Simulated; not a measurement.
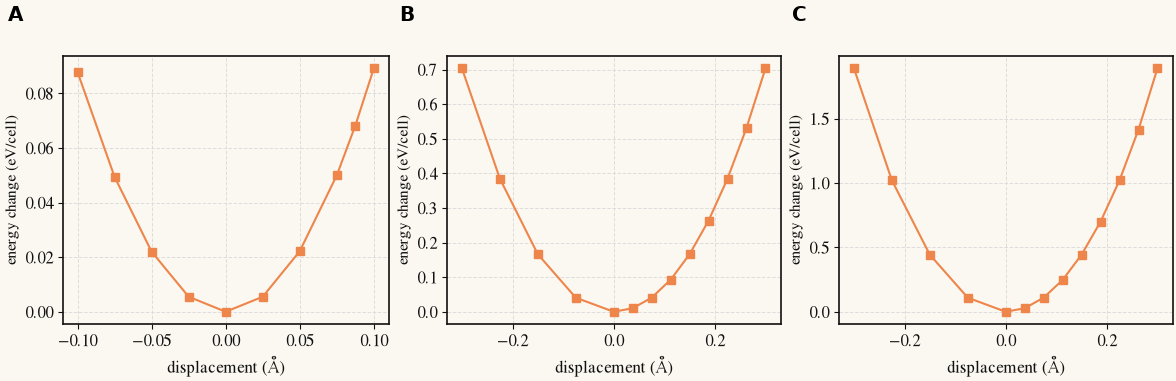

Each panel shows the energy change against displacement for one of these solids: Ta₄C₃, Pm-3m (No. 221), 12.4 Å³/atom, moved element C, direction [0.0, 0.0, -1.0]; TaN, P-6m2 (No. 187), 10.8 Å³/atom, moved element N, direction [0.0, 0.0, 1.0]; Te₂Mo, P-6m2 (No. 187), 64.1 Å³/atom, moved element Te, direction [0.0, -0.75413, 0.65672].

Computed with an electronic-structure code: all atoms of one element of a crystal moved along a line, all else fixed, by plane-wave density functional theory with PAW datasets, free energies less that of the undisturbed cell, pressure positive in compression; scalar-relativistic. Level: r2SCAN, no spin polarisation.

> Which panel belongs to which solid?

A is Te₂Mo (energy change from 0.0000 eV/cell to 0.0892 eV/cell); B is TaN (energy change from 0.0000 eV/cell to 0.7037 eV/cell); C is Ta₄C₃ (energy change from 0.00 eV/cell to 1.89 eV/cell).

For TaN, limits of the calculation: reference crystal is not relaxed.

For Te₂Mo, limits of the calculation: reference crystal is not relaxed.

Cost: 28 of the runs behind this (r2SCAN single point; inputs of 2 to 7 atoms) needed 7.9 to 55 s of wall time each (median 28 s), on 1 to 2 threads of various AMD EPYC, Arm Neoverse and Intel Xeon processors. The hosts were shared, and the program was a development build.
